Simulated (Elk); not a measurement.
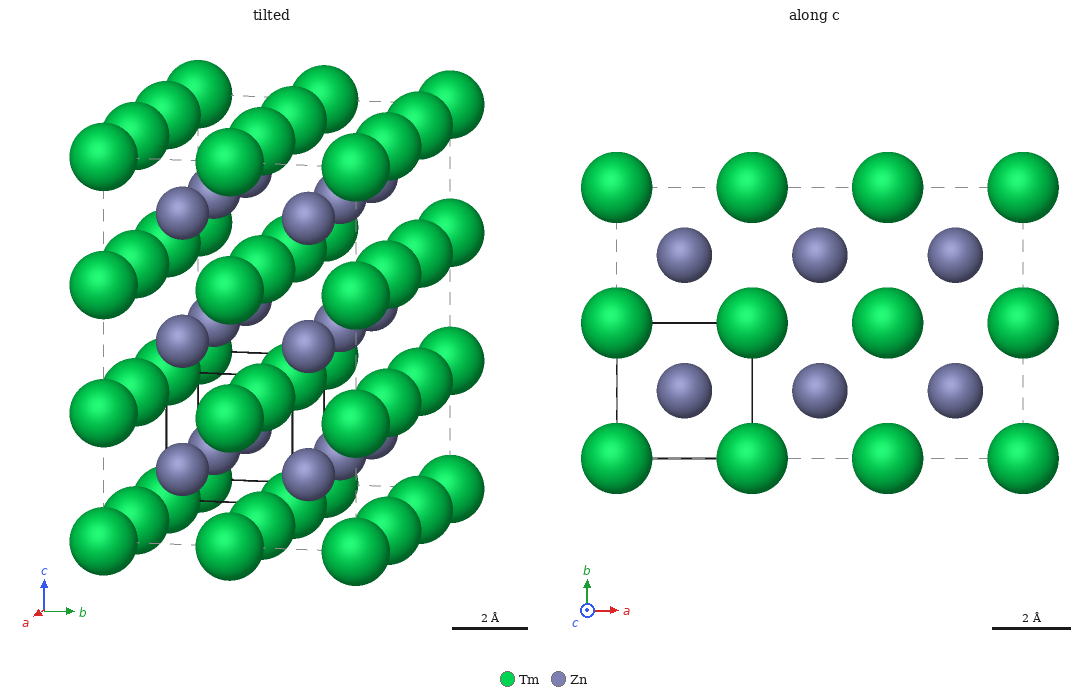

We look at a spheres-only model of the crystal slightly off an axis and along the c axis. A 3×2×3 array of cells is drawn; the conventional unit cell has the solid edges. Cell: a = 3.494 Å, b = 3.494 Å, c = 3.494 Å, α = 90.00°, β = 90.00°, γ = 90.00°.

Summary of the structure:

- The structure is one of TmZn.
- Symmetry: Pm-3m (No. 221), primitive cubic lattice.
- The arrangement is known as caesium chloride (CsCl, B2) type.
- Content of the cell: 1 Tm, 1 Zn (Z = 1).
- Tm is linked to eight Zn in a cubic arrangement at about 3.0 Å. The neighbours of Zn are eight Tm in a cubic arrangement at about 3.0 Å.

It derives from a structure listed in the Materials Project. Earlier steps of the study may have refined or changed the cell and positions. A calculation with Elk used it as input.

The Elk run behind this (2 atoms in its input) took 11 min of wall time on one thread (processor not recorded).
